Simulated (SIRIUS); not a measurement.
```
Ga N
1.0
     4.50700    0.00000    0.00000
     0.00000    0.00000   -4.50700
     0.00000    4.50700    0.00000
Ga N
4 4
Cartesian
  2.2535 0.0000 -2.2535
  0.0000 2.2535 -2.2535
  0.0000 0.0000 0.0000
  2.2535 2.2535 0.0000
  1.1268 1.1268 -3.3803
  3.3803 3.3803 -3.3803
  3.3803 1.1268 -1.1268
  1.1268 3.3803 -1.1268
```

Space group F-43m; a cell that goes back to a database of computed crystals (as listed there, or changed since), not necessarily the ambient phase.

These are results of Kohn-Sham DFT of a periodic cell, LDA-VWN, all-electron FP-LAPW (SIRIUS 7.12.0), not measurements.

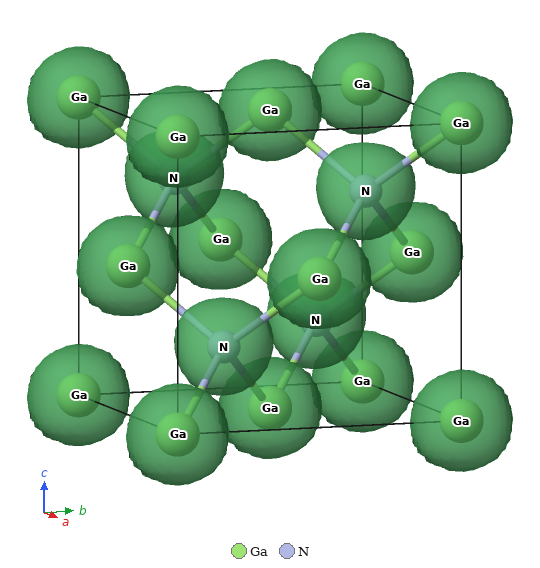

GaN. Isosurface of the total electron density at 1 e/Å³ (green), seen slightly off an axis. Sticks mark near contacts.

The calculation treats all electrons.

Q: What does this surface tell about the bonding?

A: At this value the density breaks into separate islands. It bridges none of the near contacts. It is pinched off along the shortest Ga–N (1.95 Å) contacts. On the grid the lowest density along these lines, outside the cores, is 0.74 e/Å³ (Ga–N, 1.95 Å).

Q: Does the calculation make it a metal, or give it a gap?

A: It is gapped, with a Kohn–Sham gap of 1.7 eV on the k-point mesh, an upper bound to the gap of this method.

Timing: the LDA-VWN band structure behind this (2 atoms in its input) took 97 s of wall time on one thread of Arm Neoverse V2. The host was shared with other jobs.
